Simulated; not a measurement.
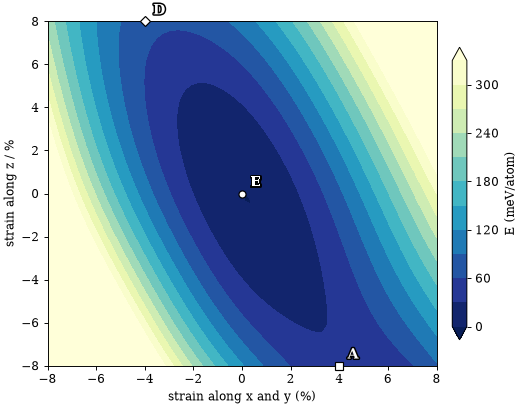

TaRu (P4/mmm, No. 123; 2 atoms in the cell). 
- The cell is strained homogeneously, by one strain along x and y and another along z, with fractional coordinates fixed (x along [1 0 0], z along [0 0 1] of the conventional cell).
- The first coordinate is: strain along x and y; the second: strain along z.
- Grid: 5 × 5 points.
- Energies: meV/atom, counted from the lowest grid point.
- Computed with DFT PBEsol, scalar-relativistic, plane waves, PAW. Settings: cutoff 420 eV, k-mesh 20×20×18 in the order of the run's cell vectors, gaussian smearing 0.15 eV, no spin polarisation.

In the figure: filled contours, one colour for all values above the top of the scale, lettered points. Between grid points the surface is interpolated.

Question: Rank the lettered points by energy, lowest first.

Answer: E (0 meV/atom), A (32 meV/atom), D (73 meV/atom).
